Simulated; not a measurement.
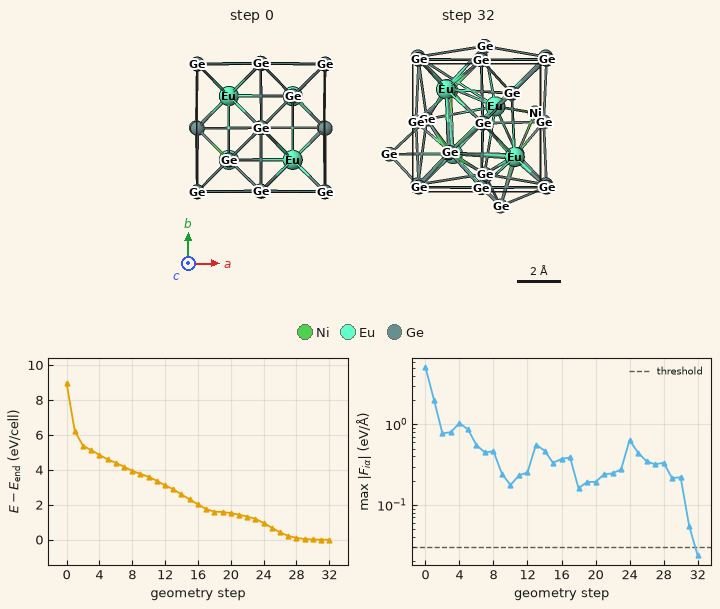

First and last geometry of a relaxation of a defect cell of composition EuNiGe₃, with the history of the run. Style: ball-and-stick. Shown: the cell of the calculation (origin shifted), along the c axis.

Atoms near the defect were shaken at random by about 0.03 Å in each direction, so part of the fall in energy undoes that.

Theory: DFT PBEsol, scalar-relativistic, plane waves, PAW. Set-up: plane-wave cutoff 420 eV; k-point mesh 4 × 4 × 2; occupations gaussian; smearing width 0.05 eV; mesh shifted by (0.5, 0.5, 0.5); collinear spin; atoms relaxed in a fixed cell; force threshold 0.03 eV/Å; at most 40 steps.

Question: Read the history and describe the run.

Answer: It converged. After 32 geometry steps the energy has fallen by 8.985 eV per cell of the calculation. The largest force component goes from 5.1 to 0.024 eV/Å. A Ge atom moves most: 2.40 Å roughly along −a. Largest moves by element: Ge 2.40 Å, Ni 1.44 Å, Eu 1.04 Å. The lattice vectors keep their values. Among the contacts that change: Ge–Ge 2.699 → 6.009 Å, Ge–Ni 5.268 → 2.629 Å, Ge–Ge 5.740 → 3.133 Å, Eu–Ge 3.317 → 5.807 Å. New bonds form, among them: Eu–Ge (4.87 → 2.88 Å), Eu–Ge (5.34 → 3.17 Å), Eu–Ni (4.25 → 2.91 Å), Ge–Ni (3.04 → 2.41 Å). Bonds break, among them: Eu–Ge (3.14 → 4.54 Å), Ge–Ni (2.34 → 3.90 Å). Bond angles that change, for instance: Eu–Ge–Ge 63.5° → 153.9°, Eu–Ge–Eu 156.5° → 75.4°, Eu–Ge–Ge 134.4° → 61.2°. The run took 26 min on 8 threads of Intel(R) Xeon(R) 6975P-C (Granite Rapids), with other jobs on the host, peak memory 4 GiB.

| step | E − E(0), meV/atom | largest force component, eV/Å |
| --- | --- | --- |
| 0 | 0.00 | 5.1109 |
| 1 | -138.23 | 2.0298 |
| 2 | -179.69 | 0.7709 |
| 3 | -192.76 | 0.8015 |
| 4 | -206.31 | 1.0364 |
| 5 | -219.05 | 0.8662 |
| 6 | -228.92 | 0.5518 |
| 7 | -240.20 | 0.4482 |
| 8 | -251.93 | 0.4630 |
| 9 | -260.69 | 0.2433 |
| 10 | -269.13 | 0.1765 |
| 11 | -280.48 | 0.2332 |
| 12 | -293.55 | 0.2530 |
| 13 | -304.77 | 0.5611 |
| 15 | -333.86 | 0.3332 |
| 16 | -348.03 | 0.3722 |
| 17 | -361.32 | 0.3890 |
| 18 | -369.07 | 0.1614 |
| 19 | -369.76 | 0.1929 |
| 20 | -373.04 | 0.1932 |
| 22 | -382.84 | 0.2469 |
| 23 | -389.44 | 0.2757 |
| 24 | -401.03 | 0.6364 |
| 25 | -414.76 | 0.4445 |
| 26 | -428.07 | 0.3483 |
| 27 | -438.38 | 0.3182 |
| 29 | -447.40 | 0.2148 |
| 30 | -448.37 | 0.2210 |
| 31 | -449.15 | 0.0551 |
| 32 | -449.24 | 0.0237 |

Limits of the set-up: the periodic images lie only 6.1 Å apart, so the values are limited by the cell's size; 4f states are treated without a Hubbard U.
